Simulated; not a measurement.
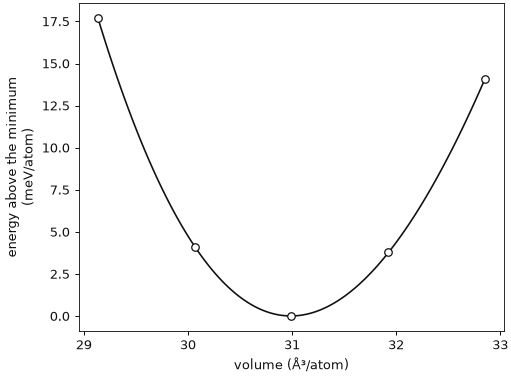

The figure shows the energy above the minimum against volume.

Computed with an electronic-structure code: third-order Birch-Murnaghan fit to density functional energies at scaled volumes of the given relaxed cell, shape and atoms relaxed at each volume (as far as symmetry leaves them free); energies count from the fitted minimum; plane waves with PAW datasets, Γ-centred k mesh. Level: r2SCAN, no spin polarisation.

For which of these solids was it computed?
A. TiOF₂, P4/mmm (No. 123)
B. Pb, P6_3/mmc (No. 194)
C. TaN, P6/mmm (No. 191)

B, Pb: energy above the minimum from 0.0 meV/atom to 17.7 meV/atom, V0 30.99 Å³/atom, B0 45.2 GPa. The others give: TiOF₂, energy above the minimum from 0.0 meV/atom to 24.7 meV/atom, V0 13.96 Å³/atom, B0 140 GPa; TaN, energy above the minimum from 0.0 meV/atom to 43.0 meV/atom, V0 11.51 Å³/atom, B0 298 GPa.

Timing: 15 of the runs behind this (inputs of 2 to 6 atoms) took 39 s to 2.2 min of wall time each (median 44 s), on one thread of Arm Neoverse V1 or Arm Neoverse V2. The hosts were shared with other jobs. The program was a development build.
